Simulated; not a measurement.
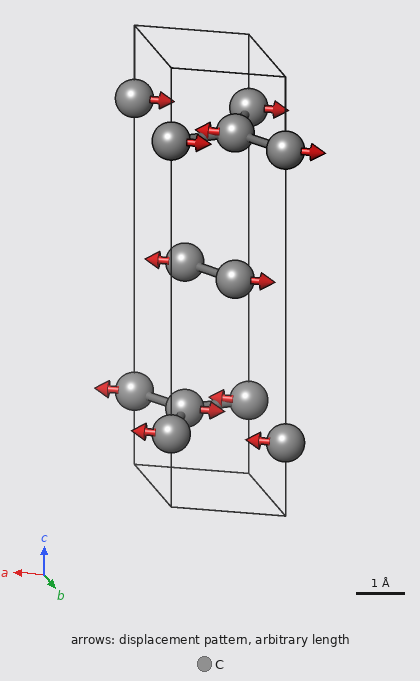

Lattice vibrations of solid C, space group R-3m (No. 166), at the zone centre. The optical levels lie at 866, 1560 (×2) cm⁻¹. One mode is drawn. Displacements are drawn as red arrows; their common scale and sign are arbitrary. The picture is a ball-and-stick view of the conventional cell (3 times the calculation's cell), seen from a free direction. Lengths and directions refer to the drawn axes.

Method: DFT PBE+D3(BJ), scalar-relativistic, plane waves, PAW. (plane-wave cutoff 420 eV; k-point mesh 12 × 12 × 12; occupations fixed; no spin polarisation)

Frequencies are those without the non-analytic (LO–TO) term.

To which level does it belong?

The level at 1560 cm⁻¹. This is the E_g mode (doubly degenerate; one member of the set is drawn), the highest optical level, Raman-active by symmetry. All motion is along a; atoms of one kind move against one another, with no net shift of their sublattice; it stretches the shortest C–C bonds (1.42 Å).

Run time: the PBE+D3(BJ) phonon run behind this needed 68 s (wall time) on one thread of Intel Xeon 6975P-C (Granite Rapids), with a peak memory of 1.4 GiB. The host was shared with other jobs. The program was a development build.
